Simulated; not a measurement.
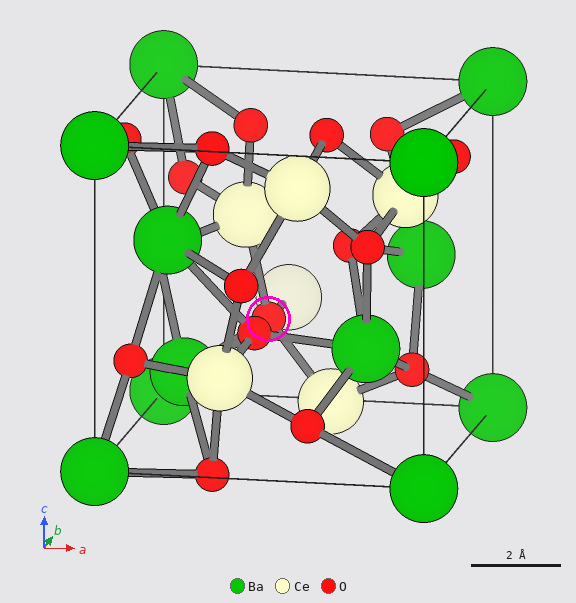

We look at a ball-and-stick model of the crystal slightly off an axis. One simulation cell is outlined, and atoms on its boundary appear in each equivalent place. The neighbours of the ringed atom that lie outside the box are added in fainter colours.

Unit-cell dimensions: a = 7.614 Å, b = 7.614 Å, c = 7.614 Å, α = 90.00°, β = 90.00°, γ = 90.00°.

The composition is BaCeO₃.

> Is the arrangement of atoms in the cell ordered?

No. The atoms show no order inside the cell (space group P1); it is a periodic model of a disordered solid.

> Identify the circled atom and its coordination.

It is an oxygen atom, bonded to three Ce and one Ba (about 2.3 to 2.5 Å to Ce, 2.7 Å to Ba).

It goes back to a structure based on an entry of the Crystallography Open Database. It was relaxed with DFT PBE, scalar-relativistic, plane waves, PAW under a constraint or pressure on the cell, so some stress remains.

The PBE cell relaxation behind this (25 atoms in its input) took 64 s on 8 threads of Arm Neoverse V1, with a peak memory of 0.64 GiB. The host was shared, so the time is rough. The program was a development build.
